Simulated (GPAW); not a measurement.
# InP (Fm-3m) in GPAW: convergence with basis set

Aim: find how far basis set must go before the results for InP settle, at RPBE. This setting moves, with any that are tied to it; all else stays.

Program: GPAW 26.7.0. These are calculated values, not measurements. Logs are shortened: lines on timing, memory, paths and dates and some standing lists are left out, and cuts for length are marked. The log counts tension as positive stress, the text compression.

## Step 1: Starting point

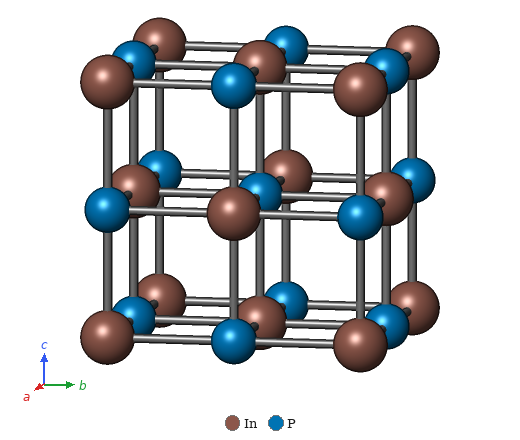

The structure, seen slightly off an axis (indium brown, phosphorus blue).

Measurements of this composition are mostly on another form, of space group No. 216.

## Step 2: With basis set lcao:sz(dzp)

File run.py:

```python
from ase.dft.bandgap import bandgap
from ase.io import read, write
from gpaw import GPAW

atoms = read('InP.xyz')

calc = GPAW(mode='lcao',
            h=0.16,
            basis='sz(dzp)',
            xc='RPBE',
            kpts={'size': (8, 8, 8), 'gamma': True},
            occupations={'name': 'fermi-dirac', 'width': 0.05},
            convergence={'density': 1e-05, 'energy': 1e-05},
            maxiter=100,
            txt='gpaw.txt')
atoms.calc = calc
energy = atoms.get_potential_energy()
forces = atoms.get_forces()
calc.write('gs.gpw')
write('result.traj', atoms)
print(f'Energy: {energy:.6f} eV')
print('Forces (eV/A):')
print(forces.round(4))
print('Fermi level:', round(calc.get_fermi_level(), 4), 'eV')
print(f'Gap: {bandgap(calc)[0]:.4f} eV, direct: {bandgap(calc, direct=True)[0]:.4f} eV')
```

File InP.xyz:

```xyz
2
Lattice="0.0000000000 2.7688340000 2.7688340000 2.7688340000 0.0000000000 2.7688340000 2.7688340000 2.7688340000 0.0000000000" Properties=species:S:1:pos:R:3 pbc="T T T"
In     0.0000000000      0.0000000000      0.0000000000
P      2.7688340000      2.7688340000      2.7688340000
```

Potentials or basis: the program's PAW data sets (release 1.2.1) made for this functional, lcao:sz(dzp).

Started as:

```
> OMP_NUM_THREADS=1 python run.py
```

It took 51 s on 1 thread of Intel Xeon Platinum 8259CL at 2.50GHz (Skylake/Cascade Lake), shared host; peak memory 0.18 GiB.

Results:

| Item | Value |
| --- | --- |
| Free energy | -6.0025 eV |
| Band gap on the k mesh | none (metal or under the smearing width) |

## Step 3: With basis set lcao:szp(dzp)

run.py: that of step 2 with these lines changed.

```diff
@@ -8,3 +8,3 @@
             h=0.16,
-            basis='sz(dzp)',
+            basis='szp(dzp)',
             xc='RPBE',
```

InP.xyz is that of step 2.

Potentials or basis: the program's PAW data sets (release 1.2.1) made for this functional, lcao:szp(dzp).

Started as:

```
> OMP_NUM_THREADS=1 python run.py
```

It took 3.6 min on 1 thread of Intel Xeon Platinum 8259CL at 2.50GHz (Skylake/Cascade Lake), shared host; peak memory 0.2 GiB.

Results:

```yaml
Free_energy: -6.6569 eV
Band_gap_on_the_k_mesh: none (metal or under the smearing width)
```

## Step 4: With basis set lcao:dz(dzp)

run.py: that of step 3 with these lines changed.

```diff
@@ -8,3 +8,3 @@
             h=0.16,
-            basis='szp(dzp)',
+            basis='dz(dzp)',
             xc='RPBE',
```

InP.xyz is that of step 3.

Potentials or basis: the program's PAW data sets (release 1.2.1) made for this functional, lcao:dz(dzp).

Started as:

```
> OMP_NUM_THREADS=1 python run.py
```

Wall time 1.7 min (1 thread of Intel Xeon Platinum 8259CL at 2.50GHz (Skylake/Cascade Lake), shared host); peak memory 0.19 GiB.

What came out:

```yaml
Free_energy: -6.4925 eV
Band_gap_on_the_k_mesh: none (metal or under the smearing width)
```

## Step 5: With basis set lcao:dzp

run.py: that of step 4 with these lines changed.

```diff
@@ -8,3 +8,3 @@
             h=0.16,
-            basis='dz(dzp)',
+            basis='dzp',
             xc='RPBE',
```

InP.xyz is that of step 4.

Potentials or basis: the program's PAW data sets (release 1.2.1) made for this functional, lcao:dzp.

Started as:

```
> OMP_NUM_THREADS=1 python run.py
```

Wall time 6 min (1 thread of Intel Xeon Platinum 8259CL at 2.50GHz (Skylake/Cascade Lake), shared host); peak memory 0.2 GiB.

The run converged. Its results:

- Free energy: -6.9092 eV
- Band gap on the k mesh: none (metal or under the smearing width)

## Step 6: With basis set fd

run.py: that of step 5 with these lines changed.

```diff
@@ -6,5 +6,4 @@
 
-calc = GPAW(mode='lcao',
+calc = GPAW(mode='fd',
             h=0.16,
-            basis='dzp',
             xc='RPBE',
@@ -12,2 +11,3 @@
             occupations={'name': 'fermi-dirac', 'width': 0.05},
+            nbands=18,
             convergence={'density': 1e-05, 'energy': 1e-05},
```

InP.xyz is that of step 5.

Potentials or basis: the program's PAW data sets (release 1.2.1) made for this functional, fd.

Started as:

```
> OMP_NUM_THREADS=1 python run.py
```

Wall time 88 s (1 thread of Intel Xeon Platinum 8259CL at 2.50GHz (Skylake/Cascade Lake), shared host); peak memory 0.27 GiB.

The run converged. Its results:

- Free energy: -7.4382 eV
- Band gap on the k mesh: none (metal or under the smearing width)

## Step 7: With basis set pw

run.py: that of step 6 with these lines changed.

```diff
@@ -2,3 +2,4 @@
 from ase.io import read, write
-from gpaw import GPAW
+from ase.units import GPa
+from gpaw import GPAW, PW
 
@@ -6,4 +7,3 @@
 
-calc = GPAW(mode='fd',
-            h=0.16,
+calc = GPAW(mode=PW(600),
             xc='RPBE',
@@ -18,2 +18,3 @@
 forces = atoms.get_forces()
+stress = atoms.get_stress()
 calc.write('gs.gpw')
@@ -23,2 +24,3 @@
 print(forces.round(4))
+print('Stress (GPa):', (stress / GPa).round(3))
 print('Fermi level:', round(calc.get_fermi_level(), 4), 'eV')
```

InP.xyz is that of step 6.

Potentials or basis: the program's PAW data sets (release 1.2.1) made for this functional, pw.

Started as:

```
> OMP_NUM_THREADS=1 python run.py
```

gpaw.txt:

```text
__  _  _
 | _ |_)|_||  |
 |__||  | ||/\| - 26.7.0

Input parameters:
  mode=PW(ecut=600.0),
  convergence={'density': 1e-05, 'energy': 1e-05},
  kpts=MonkhorstPack(size=(8, 8, 8), gamma=True),
  maxiter=100,
  nbands=18,
  occupations=Occupations(name='fermi-dirac', width=0.05),
  xc=XC(name='RPBE')

Diagonalizing LCAO Hamiltonian
Converting LCAO to pw mode

                P

       In

Atoms  # Å, Bohr magnetons
|   | symbol |        x |        y |        z |    initial magnetic moments |
|---|--------|----------|----------|----------|-----------------------------|
| 0 |     In | 0.000000 | 0.000000 | 0.000000 | ( 0.0000,  0.0000,  0.0000) |
| 1 |      P | 2.768834 | 2.768834 | 2.768834 | ( 0.0000,  0.0000,  0.0000) |

Unit cell  # Å
| periodic |        x |        y |        z |  lengths |    angles |
|----------|----------|----------|----------|----------|-----------|
|      yes | 0.000000 | 2.768834 | 2.768834 | 3.915723 | 60.000000 |
|      yes | 2.768834 | 0.000000 | 2.768834 | 3.915723 | 60.000000 |
|      yes | 2.768834 | 2.768834 | 0.000000 | 3.915723 | 60.000000 |

Number of symmetries: 48
Symmetry operations  # r_c * U_cc + t_c -> r_c
|    | kind |            matrix            |
|----|------|------------------------------|
|  0 |  σ   |  1, 0, 0,  1, 0,-1,  1,-1, 0 |
|  1 |  C2  |  1, 0, 0,  1,-1, 0,  1, 0,-1 |
|  2 |  E   |  1, 0, 0,  0, 1, 0,  0, 0, 1 |
|  3 |  σ   |  1, 0, 0,  0, 0, 1,  0, 1, 0 |
|  4 |  C4  |  1, 0,-1,  1, 0, 0,  1,-1, 0 |
|  5 |  S6  |  1, 0,-1,  1,-1, 0,  1, 0, 0 |
|  6 |  σ   |  1, 0,-1,  0, 1,-1,  0, 0,-1 |
|  7 |  C3  |  1, 0,-1,  0, 0,-1,  0, 1,-1 |
|  8 |  S6  |  1,-1, 0,  1, 0, 0,  1, 0,-1 |
|  9 |  C4  |  1,-1, 0,  1, 0,-1,  1, 0, 0 |
| 10 |  C3  |  1,-1, 0,  0,-1, 1,  0,-1, 0 |
| 11 |  σ   |  1,-1, 0,  0,-1, 0,  0,-1, 1 |
| 12 |  σ   |  0, 1, 0,  1, 0, 0,  0, 0, 1 |
| 13 |  C4  |  0, 1, 0,  0, 1,-1, -1, 1, 0 |
| 14 |  C3  |  0, 1, 0,  0, 0, 1,  1, 0, 0 |
| 15 |  S6  |  0, 1, 0, -1, 1, 0,  0, 1,-1 |
| 16 |  C2  |  0, 1,-1,  1, 0,-1,  0, 0,-1 |
| 17 |  σ   |  0, 1,-1,  0, 1, 0, -1, 1, 0 |
| 18 |  S4  |  0, 1,-1,  0, 0,-1,  1, 0,-1 |
| 19 |  C4  |  0, 1,-1, -1, 1, 0,  0, 1, 0 |
| 20 |  C3  |  0, 0, 1,  1, 0, 0,  0, 1, 0 |
| 21 |  σ   |  0, 0, 1,  0, 1, 0,  1, 0, 0 |
| 22 |  S6  |  0, 0, 1,  0,-1, 1, -1, 0, 1 |
| 23 |  C4  |  0, 0, 1, -1, 0, 1,  0,-1, 1 |
| 24 |  S4  |  0, 0,-1,  1, 0,-1,  0, 1,-1 |
| 25 |  C3  |  0, 0,-1,  0, 1,-1,  1, 0,-1 |
| 26 |  C2  |  0, 0,-1,  0,-1, 0, -1, 0, 0 |
| 27 |  S6  |  0, 0,-1, -1, 0, 0,  0,-1, 0 |
| 28 |  S4  |  0,-1, 1,  1,-1, 0,  0,-1, 0 |
| 29 |  C4  |  0,-1, 1,  0, 0, 1, -1, 0, 1 |
| 30 |  C2  |  0,-1, 1,  0,-1, 0,  1,-1, 0 |
| 31 |  σ   |  0,-1, 1, -1, 0, 1,  0, 0, 1 |
| 32 |  C3  |  0,-1, 0,  1,-1, 0,  0,-1, 1 |
| 33 |  S6  |  0,-1, 0,  0, 0,-1, -1, 0, 0 |
| 34 |  S4  |  0,-1, 0,  0,-1, 1,  1,-1, 0 |
| 35 |  C2  |  0,-1, 0, -1, 0, 0,  0, 0,-1 |
| 36 |  C2  | -1, 1, 0,  0, 1, 0,  0, 1,-1 |
| 37 |  S6  | -1, 1, 0,  0, 1,-1,  0, 1, 0 |
| 38 |  S4  | -1, 1, 0, -1, 0, 1, -1, 0, 0 |
| 39 |  C3  | -1, 1, 0, -1, 0, 0, -1, 0, 1 |
| 40 |  S6  | -1, 0, 1,  0, 0, 1,  0,-1, 1 |
| 41 |  C2  | -1, 0, 1,  0,-1, 1,  0, 0, 1 |
| 42 |  C3  | -1, 0, 1, -1, 1, 0, -1, 0, 0 |
| 43 |  S4  | -1, 0, 1, -1, 0, 0, -1, 1, 0 |
| 44 |  C2  | -1, 0, 0,  0, 0,-1,  0,-1, 0 |
| 45 |  i   | -1, 0, 0,  0,-1, 0,  0, 0,-1 |
| 46 |  σ   | -1, 0, 0, -1, 1, 0, -1, 0, 1 |
| 47 |  C2  | -1, 0, 0, -1, 0, 1, -1, 1, 0 |

BZ-sampling:
  Number of BZ points: 512
  Number of IBZ points: 29

  Monkhorst-Pack size: [8, 8, 8]
  Monkhorst-Pack shift: [0.0625, 0.0625, 0.0625]

K-points  # in reciprocal-cell coordinates
|     |                                coordinates |     weight |
|-----|--------------------------------------------|------------|
|   0 | (  0.00000000,   0.00000000,   0.00000000) | 0.00195312 |
|   1 | (  0.12500000,   0.12500000,   0.00000000) | 0.01171875 |
|   2 | (  0.12500000,   0.12500000,   0.12500000) | 0.01562500 |
|   3 | (  0.25000000,   0.12500000,   0.12500000) | 0.02343750 |
|   4 | (  0.25000000,   0.25000000,   0.00000000) | 0.01171875 |
|   5 | (  0.25000000,   0.25000000,   0.12500000) | 0.04687500 |
|   6 | (  0.25000000,   0.25000000,   0.25000000) | 0.01562500 |
|   7 | (  0.37500000,   0.25000000,  -0.37500000) | 0.04687500 |
|   8 | (  0.37500000,   0.25000000,   0.12500000) | 0.04687500 |
|   9 | (  0.37500000,   0.25000000,   0.25000000) | 0.04687500 |
| ... |                                            |            |
|  28 | (  0.50000000,   0.50000000,   0.50000000) | 0.00781250 |

Plane wave coefficients: 1428
Cutoff: 600.0 eV

Spin-components: 1 (collinear spins)
Bands:           18
Projectors:      11
Spin-degeneracy: 2
Datatype:        complex128

Parallelization:
  kpt:    1
  domain: 1
  band:   1

Density:
  Valence electrons: 18.0
  Components: 1
  Grid points: [24 24 24]
  Charge: 0.0  # |e|

Potential:
  Grid points: [24 24 24]

species:
  In:
    name:    Indium
    Z:       49.0
    valence: 13
    core:    36
    charge:  0.0  # [|e|]
    compensation charges:
      type: gauss
      rc: 0.36  # [Å]
      lmax: 2
    cutoffs:
      filter: 2.09  # [Å]
      core: 2.48  # [Å]
    projectors
    | kind |    occ | energy [eV] | rcut [Å] |
    |------|--------|-------------|----------|
    |   5s |  2.000 |      -8.122 |    1.185 |
    |   5p |  1.000 |      -2.465 |    1.244 |
    |   4d | 10.000 |     -18.638 |    1.148 |
    |    s |        |      19.089 |    1.185 |
    |    p |        |      24.746 |    1.244 |
    |    d |        |       8.573 |    1.148 |

    Using partial waves for In as LCAO basis

  P:
    name:    Phosphorus
    Z:       15.0
    valence: 5
    core:    10
    charge:  0.0  # [|e|]
    compensation charges:
      type: gauss
      rc: 0.30  # [Å]
      lmax: 2
    cutoffs:
      filter: 1.69  # [Å]
      core: 1.81  # [Å]
    projectors
    | kind |    occ | energy [eV] | rcut [Å] |
    |------|--------|-------------|----------|
    |   3s |  2.000 |     -13.955 |    0.953 |
    |   3p |  3.000 |      -5.495 |    0.953 |
    |    s |        |      13.257 |    0.953 |
    |    p |        |      21.717 |    0.953 |
    |    d |        |       0.000 |    0.953 |

    Using partial waves for P as LCAO basis

Reference energy: -169290.707259  # eV

eigensolver:
  PPCG
  Converge bands: occupied
  niter=2

density mixing:
  MSR1-Mixer
  Pratt-step length: 0.05
  Maximum mixing coefficient: 0.75
  Old densities: 10
  SVD Regularization: 0.005
  Good broyden scale: 1.0
  Trust region scale: 1.0
  Backstep threshold: 4.0
  History deletion threshold: 6.0
  Fourier metric: weight=20.0, sigma=0.015

occupation numbers:
  Fermi-Dirac:
    width: 0.0500  # eV

poisson solver:
  ecut: 4800.0  # eV

xc functional:
  name: RPBE with 2 nearest neighbor stencil

convergence criteria:
- Maximum integral of absolute [dens]ity change: 1e-05 electrons / valence electron
- Maximum [total energy] change in last 3 cyles: 1e-05 eV / valence electron
- Maximum integral of absolute [eigenst]ate change: 4e-08 eV^2 / valence electron
maximum number of iterations: 100

SCF iterations
|iter     | |      energy | eigst |  dens |
|---------|-|-------------|-------|-------|
|iter:   1| |   -7.696921 | -0.33 |       |
|iter:   2| |   -7.627907 | -2.49 | -1.18 |
|iter:   3| |   -7.383925 | -1.75 | -1.22 |
|iter:   4| |   -7.386148 | -3.45 | -1.85 |
|iter:   5| |   -7.386619 | -3.95 | -2.26 |
|iter:   6| |   -7.386690 | -5.65 | -3.08 |
|iter:   7| |   -7.386686c| -6.49 | -3.65 |
|iter:   8| |   -7.386689c| -7.72c| -4.31 |
|iter:   9| |   -7.386689c| -8.19c| -5.08c|

Converged in 9 steps
Energy contributions relative to reference atoms: (reference = -169290.707259)

Energy contributions:
  Kinetic:          20.255841
  Coulomb:         -18.189304
  Zero:              0.111008
  External:          0.000000
  Xc:               -9.558971
  Entropy:          -0.010527
  Spinorbit:         0.000000
  ----------------------------
  Free energy:      -7.391953
  Extrapolated:     -7.386689

dipole moment: (-18.481139, -18.481139, -18.481139)  # |e|*Ang

Fermi level: 6.936
Eigenvalues  # (at kpt = [0.000, 0.000, 0.000])
| band index |      eig [eV] | occ [0-2] |
|------------|---------------|-----------|
|          0 |        -7.379 |     2.000 |
|          1 |        -7.379 |     2.000 |
|          2 |        -7.361 |     2.000 |
|          3 |        -7.361 |     2.000 |
|          4 |        -7.361 |     2.000 |
|          5 |        -5.170 |     2.000 |
[... 10 lines left out ...]
|         16 |        16.645 |     0.000 |
|         17 |        16.672 |     0.000 |

No gap
No difference between direct/indirect transitions

Forces  # eV/Ang
|        x |       y |        z |
|----------|---------|----------|
|  0.00000 | 0.00000 | -0.00000 |  # In   0
| -0.00000 | 0.00000 |  0.00000 |  # P    1

Stress tensor  # eV/Ang^3
|         x |         y |         z |
|-----------|-----------|-----------|
| -0.009416 |  0.000000 | -0.000000 |
|  0.000000 | -0.009416 |  0.000000 |
| -0.000000 |  0.000000 | -0.009416 |

# Writing to gs.gpw (mode='')
```

Run time: 29 s. Hardware: 1 thread of Intel Xeon Platinum 8259CL at 2.50GHz (Skylake/Cascade Lake), shared host; peak memory 0.16 GiB.

Results:

| Quantity | Value |
| --- | --- |
| Free energy | -7.3920 eV |
| Pressure | 1.5 GPa |
| Band gap on the k mesh | none (metal or under the smearing width) |

## Step 8: Result

```
    basis set  energy less the tightest run, at zero smearing (meV/atom)  SCF cycles  CPU time (s)  peak memory (GiB)
 lcao:sz(dzp)                                                     693.63           8            51               0.18
lcao:szp(dzp)                                                     367.42           9           220                0.2
 lcao:dz(dzp)                                                     448.86           8           100               0.19
     lcao:dzp                                                     241.29           9           360                0.2
           fd                                                     -23.13          11            88               0.27
           pw                                                       0.00           9            29               0.16
```

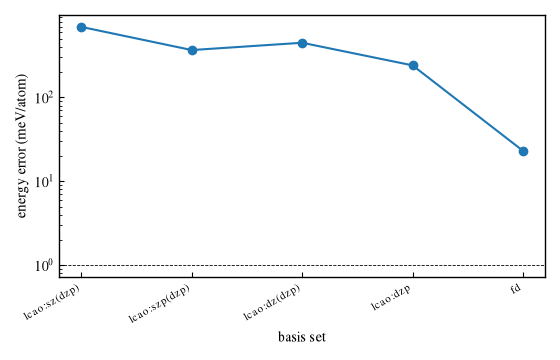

Size of the energy error against the tightest run, which is left out; errors under 0.01 meV/atom are drawn at 0.01, and the dashed line marks 1 meV/atom.

Not settled before the last step: the energy (to 1 meV/atom). The tightest run that finished is the yardstick and may itself not be fully converged.
